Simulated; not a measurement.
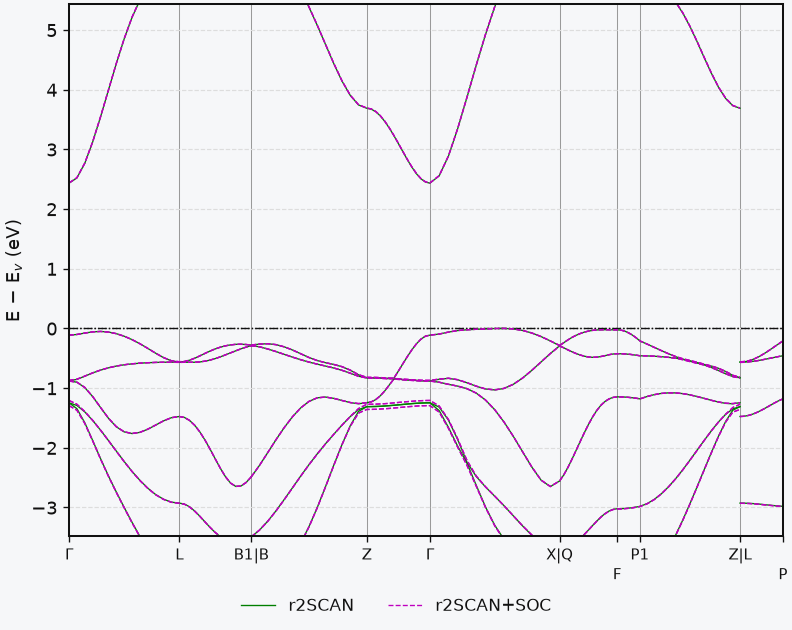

Band structures of SnO$_{2}$, space group R-3m, 3 atoms in the primitive cell (a = 3.234 Å, c = 14.402 Å (hexagonal axes)), by two methods on the same cell. Each is counted from its own valence-band top.

**What changes from one method to the other?**

The gap hardly changes: r2SCAN gives a gap of 2.43 eV along the path and r2SCAN+SOC gives a gap of 2.44 eV along the path.

Settings. r2SCAN: built-in PAW, no spin polarisation, no spin-orbit coupling, 10×10×10 k mesh, 500 eV cutoff, Fermi-Dirac smearing of 0.05 eV. r2SCAN+SOC: built-in PAW, spin-orbit coupling, no magnetisation, 7×7×7 k mesh, 500 eV cutoff, Fermi-Dirac smearing of 0.05 eV.

In reduced coordinates of the cell that was run, L is (0.5, 0, 0), B1 is (0.5, 0.192, −0.192), B is (0.808, 0.5, 0.192), Z is (0.5, 0.5, 0.5), X is (0.346, 0, −0.346), Q is (0.654, 0.346, 0), F is (0.5, 0.5, 0), P1 is (0.654, 0.654, 0.192) and P is (0.808, 0.346, 0.346). The cell is at −7 GPa in r2SCAN+SOC and −7 GPa in r2SCAN. The PAW data sets were made with another functional. LDA, GGA and most meta-GGA functionals understate gaps. The usual form of SnO2 is rutile.

Wall times with 3 atoms in the input: r2SCAN band structure, 8.2 s on 2 threads of Arm Neoverse V2; r2SCAN band structure with spin-orbit coupling, 67 s on 2 threads of Intel Xeon at 2.7 GHz. Each time covers all that its run computed. The hosts were shared with other jobs. The program was a development build.
